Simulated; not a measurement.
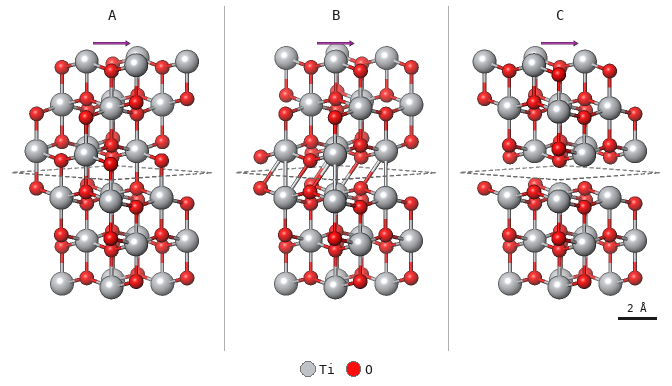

A scan of crystalline TiO2 (I4_1/amd): the crystal above a cut along the (0 0 1) plane of the conventional cell (between a plane of O below and one of O above, 1.58 Å apart) is slid rigidly by fractions of an in-plane lattice vector 5.33 Å long (a generalised stacking fault). One cut stands in each cell, which starts 9.5 Å high; nothing is relaxed, and the dashed outline marks the cut, the arrow on top the direction of slip. Style: ball-and-stick. Shown: the layers on both sides of the cut, from the side, nearly along the cut plane.

All numbers below come from DFT PBEsol, scalar-relativistic, plane waves, PAW. (plane-wave cutoff 420 eV; k-point mesh 7 × 7 × 3; occupations gaussian; smearing width 0.05 eV; no spin polarisation). Energies (free energies at the smearing named) are counted from the relaxed crystal.

### Rank the frames from lowest to highest energy.

Lowest first: A (the slip 0.00, 0 mJ/m²), B (the slip 0.25, 3049 mJ/m²), C (the slip 0.50, 3692 mJ/m²). Over the whole scan: the curve starts and ends at zero, since a full lattice vector restores the crystal. Its highest computed point is 3792 mJ/m² at slip 0.417 and 0.583, which the unstable stacking-fault energy of this rigid path equals or slightly exceeds. A local minimum shows at slip 0.5 or so, which may mark a metastable fault. The path is symmetric about half-way. Relaxation across the fault would lower the values.

Cost: 7 of the runs behind this (PBEsol single point; inputs of 12 atoms) took 6.5 to 24 s of wall time each (median 19 s), on 2 threads of Intel Xeon Platinum 8259CL (Skylake/Cascade Lake). Launch command: `dft run input.yaml --threads 2 --pin off --max-ram 5120MiB --backend cpu --events-out ev --progress --plain --runs-dir out`. The hosts were shared, and the program was a development build.
